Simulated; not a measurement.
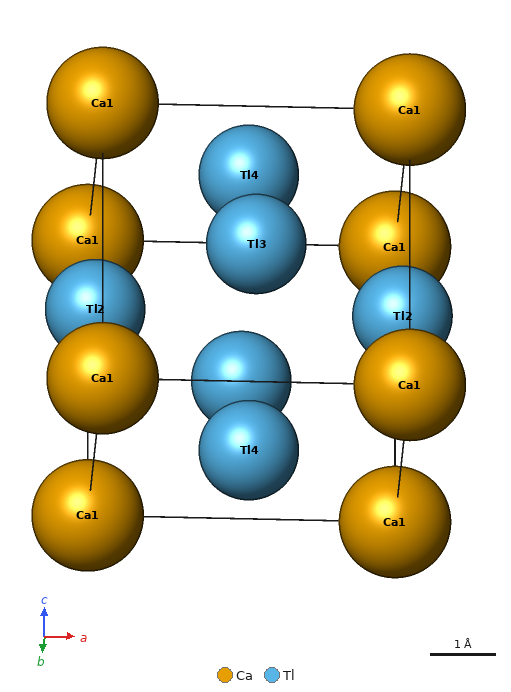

This is crystalline CaTl3 (set up in Pm-3m) in its unrelaxed database cell. A spheres-only model of the cell of the calculation, seen from a free direction.

All numbers below come from an electronic-structure code, DFT PBEsol, scalar-relativistic, plane waves, PAW. Set-up: plane-wave cutoff 420 eV; k-point mesh 10 × 10 × 10; occupations gaussian; smearing width 0.1 eV; no spin polarisation.

Now this is done to it. All lengths are scaled by +4.6 % (volume +14.4 %), the atoms keeping their fractional coordinates. No relaxation follows.

> What is the effect?

The energy rises by 66.1 meV per atom. The pressure goes from −0.8 to −4.0 GPa. All forces vanish by symmetry. Some distances before and after: Ca–Tl 3.390 → 3.546 Å, Tl–Tl 3.390 → 3.546 Å. The space group stays Pm-3m (No. 221).

Drawn alike, the variant:

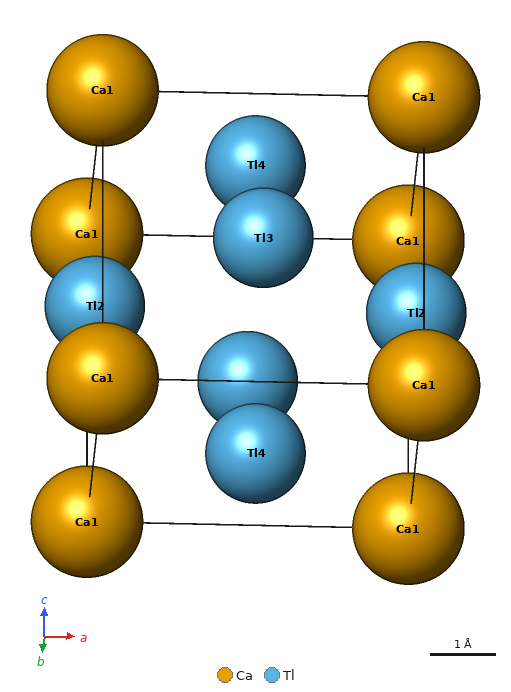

Cost: of two timed runs behind this (PBEsol single point; inputs of 4 atoms), the shorter took 4.8 s of wall time and the longer 5 s, on one thread (processor not recorded). The program was a development build.
